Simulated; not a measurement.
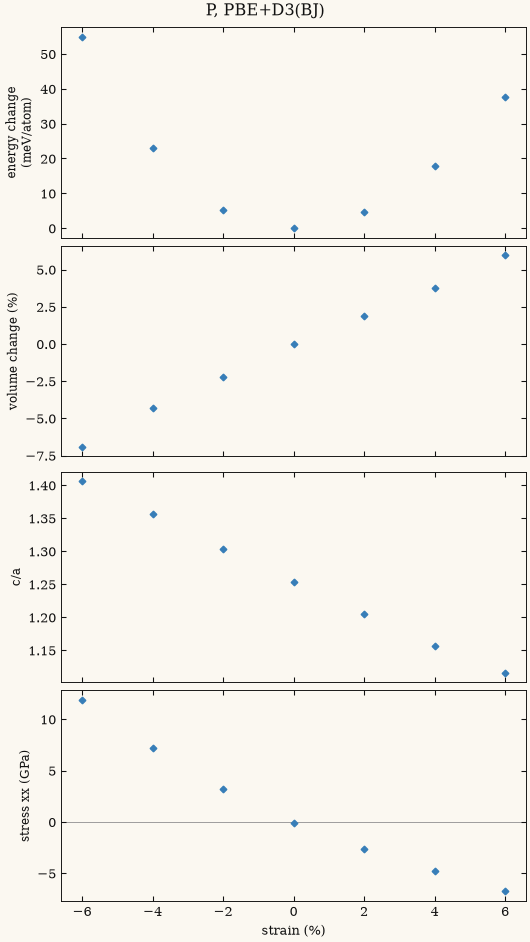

Energy change, volume change, c/a and stress xx against strain for P, space group Cmce (No. 64).

The energy rises on both sides of the starting structure, which is therefore the lowest of these points. The energy change is 54.90 meV/atom at strain −6 % and 37.52 meV/atom at 6 %; the lowest computed point is at strain 0 % (0.00 meV/atom). The volume change rises from −6.91 % at strain −6 % to 5.95 % at 6 %. The c/a falls from 1.4056 at strain −6 % to 1.1157 at 6 %. The stress xx falls from 11.86 GPa at strain −6 % to −6.77 GPa at 6 %, and changes sign near 0 %.

Computed with an electronic-structure code: energy, stress and cell of a relaxed crystal along a series of strains, atoms and what the cell freedom names relaxed within the symmetry; stress is positive in compression; plane waves with PAW datasets, Γ-centred k mesh; energies extrapolated to zero smearing. Level: PBE with D3(BJ), no spin polarisation.

- wave cutoff: 420 eV
- k mesh: 10×4×8
- occupations: Gaussian
- smearing width: 0.1 eV
- strain kind: biaxial in the ab plane
- cell freedom: length and tilt of c free

Structure:
```xyz
8
Lattice="3.3225 0.0000 0.0000 0.0000 10.1915 0.0000 0.0000 0.0000 4.1669" Properties=species:S:1:pos:R:3 pbc="T T T"
P     0.0000    9.1073    3.8673
P     1.6613    9.1073    2.3830
P     1.6613    6.1799    0.2996
P     0.0000    6.1799    1.7838
P     1.6613    4.0116    3.8673
P     0.0000    4.0116    2.3830
P     0.0000    1.0842    0.2996
P     1.6613    1.0842    1.7838
```

Wall times with 8 atoms in the input: PBE+D3(BJ) single point, 13 s on one thread of Intel Xeon Platinum 8488C (Sapphire Rapids); PBE+D3(BJ) cell relaxation (6 runs), 1.7 to 2.5 min each on one thread of Arm Neoverse V2. Launch command: `dft run input.yaml --threads 1 --pin off --max-ram 2560MiB --backend cpu --events-out ev --progress --plain --runs-dir out`. The times give a sense of scale, and aren't a controlled comparison. The hosts were shared with other jobs. The program was a development build.
